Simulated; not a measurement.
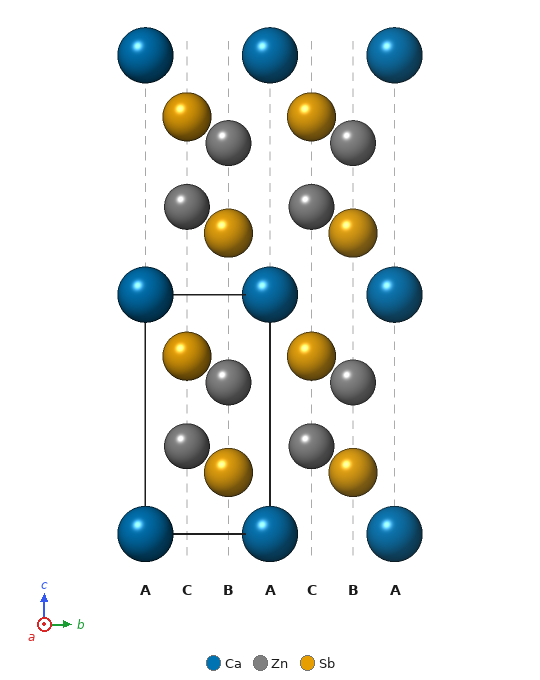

The picture looks along a close-packed row of the hexagonal mesh; c points upwards. The dashed lines mark the three columns A (0, 0), B (1/3, 2/3) and C (2/3, 1/3). The sequence starts with the first layer at or above the cell's origin.

CaZn2Sb2: a calculation's input that goes back to an entry of the Crystallography Open Database (an earlier step may have relaxed or displaced it).

List the layers of one repeat.

Answer. Ca(A) – Sb(B) – Zn(C) – Zn(B) – Sb(C) (five layers in 7.47 Å).

How are the Sb layers alone stacked?

Answer. Sb layers alone: BC, the hexagonal close-packed type.

Which positions between or in the Sb layers do the other atoms fill?

Answer. Zn: two tetrahedral sites; Ca: one octahedral site, counted in one hexagonal cell.

Run time: the PBE single point behind this (5 atoms in its input) took 49 s (wall time) on one thread (processor not recorded). The program was a development build.
